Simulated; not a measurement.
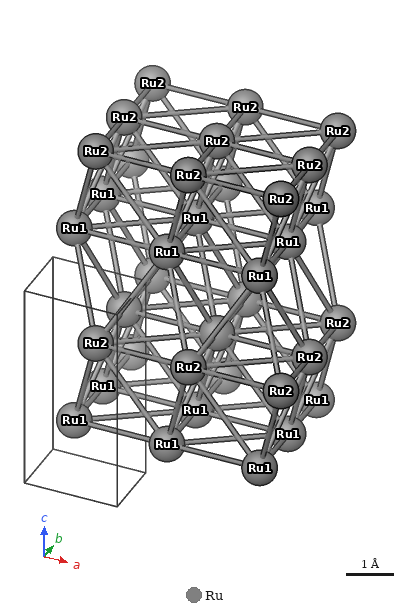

Reference structure: solid Ru (set up in P6_3/mmc). Style: ball-and-stick. Shown: the cell of the calculation, repeated 3 × 3 × 2 with one cell outlined, slightly off an axis.

Theory: DFT r2SCAN, scalar-relativistic, plane waves, PAW. Settings: plane-wave cutoff 500 eV; k-point mesh 18 × 18 × 10; occupations gaussian; smearing width 0.1 eV; no spin polarisation.

Now this is done to it. Every ruthenium atom is replaced by titanium, which gives Ti. Cell and atoms are relaxed again (to zero pressure within 0.1 GPa, forces under 0.01 eV/Å).

**What is the effect?**

The volume per atom goes from 13.49 to 17.30 Å³. The volume changes by +28.3 %, with a = b 2.702 → 2.936 Å (+8.6 %), c 4.266 → 4.636 Å (+8.7 %). The space group stays P6_3/mmc (No. 194).

The changed structure in the same view:

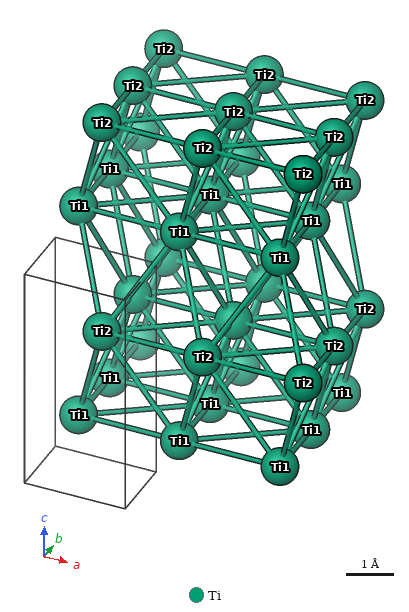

Timing: of two of the runs behind this (r2SCAN cell relaxation; inputs of 2 atoms), the shorter needed 53 s of wall time and the longer 86 s, on one thread of Arm Neoverse V2 or Intel Xeon Platinum 8488C (Sapphire Rapids). The hosts were shared, so the times are rough. The program was a development build.
